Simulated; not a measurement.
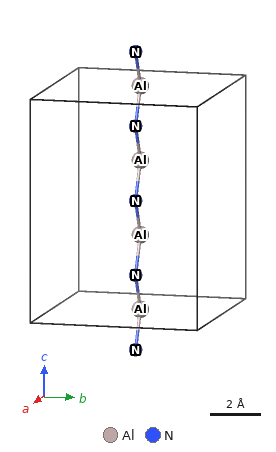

Starting structure of a wire of composition AlN. Style: ball-and-stick. Shown: the 3 repeat of the cell, with the vacuum cut short, slightly off an axis.

Case: zigzag chain of atoms.

Method: DFT PBEsol, scalar-relativistic, plane waves, PAW.

The input:
```yaml
crystal:
  lattice:
    - [9.8, 0.0, 0.0]
    - [0.0, 9.3, 0.0]
    - [0.0, 0.0, 3.0706345416]
  atoms:
    - { symbol: Al, position: [0.4608337431, 0.5, 0.0], spin: 0.5 }
    - { symbol: "N", position: [0.5391662569, 0.5, 0.5], spin: 0.5 }
basis:
  ecutwfc: 420
kpoints:
  mp_grid: { grid: [1, 1, 21] }
hamiltonian:
  xc: pbesol
scf:
  occupations: { method: gaussian, width: 0.05 }
output:
  forces: true
  stress: true
  eigenvalues: true
  populations: true
  write_density: true
  write_potential: true
  elf: true
  volumetric_format: npy
magnetization:
  spin_polarized: true
relax:
  adjacent_minimum: "off"
  f_tol: 0.01
  max_steps: 45
  cell: { fix: [a, b, alpha, beta, gamma], stress_tol: 0.03 }
```

Run as
```bash
dft run input.yaml --threads 2 --pin off --max-ram 5120MiB --backend cpu --events-out ev --progress --plain --runs-dir out
```

> What does the optimiser find from here?

After 6 accepted moves (9 points after the start) the energy has fallen by 0.518 eV per cell of the calculation. The largest force component goes from 1.1 to 0.0003 eV/Å. The line search rejected the trial step at point 4 of the run, counted from 0. At 2 points the geometry stayed and the basis and grid were re-selected for the new cell (energy shift of 10.9 meV per cell of the calculation at most each time). The largest moves relative to the structure's centre, 0.38 Å, are those of Al1 and N2. Largest moves by element: Al 0.38 Å, N 0.38 Å. Along the periodic axis the drawn cell goes c 9.212 → 10.102 Å (+9.7 %). Some distances before and after: Al1–N2 1.717 → 1.684 Å. Bond angles that change, for instance: Al1–N2–Al1 126.9° → 180.0°, N2–Al1–N2 126.9° → 180.0°. The program noted that the starting moments weren't kept.

Step by step:

```json
{"step": "0", "E − E(0), meV/atom": "0.00", "largest force component, eV/Å": "1.1306", "note": ""}
{"step": "1", "E − E(0), meV/atom": "-70.09", "largest force component, eV/Å": "1.1661", "note": ""}
{"step": "2", "E − E(0), meV/atom": "-189.12", "largest force component, eV/Å": "0.7113", "note": ""}
{"step": "3", "E − E(0), meV/atom": "-243.06", "largest force component, eV/Å": "0.0242", "note": ""}
{"step": "4", "E − E(0), meV/atom": "-189.15", "largest force component, eV/Å": "0.4494", "note": "rejected"}
{"step": "5", "E − E(0), meV/atom": "-253.42", "largest force component, eV/Å": "0.0005", "note": ""}
{"step": "6", "E − E(0), meV/atom": "-253.42", "largest force component, eV/Å": "0.0000", "note": ""}
{"step": "7", "E − E(0), meV/atom": "-258.85", "largest force component, eV/Å": "0.0000", "note": "same geometry, new basis"}
{"step": "8", "E − E(0), meV/atom": "-258.86", "largest force component, eV/Å": "0.0003", "note": ""}
{"step": "9", "E − E(0), meV/atom": "-258.89", "largest force component, eV/Å": "0.0003", "note": "same geometry, new basis"}
```

The end point in the same view:

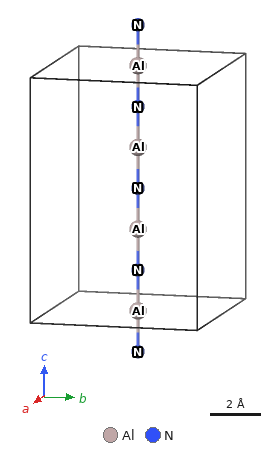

Time and hardware: the PBEsol cell relaxation behind this (2 atoms in its input) needed 5 min (wall time) on 2 threads of Intel Xeon at 2.5 GHz (Skylake/Cascade Lake), with a peak memory of 0.51 GiB. The host was shared, so the time is rough. The program was a development build.
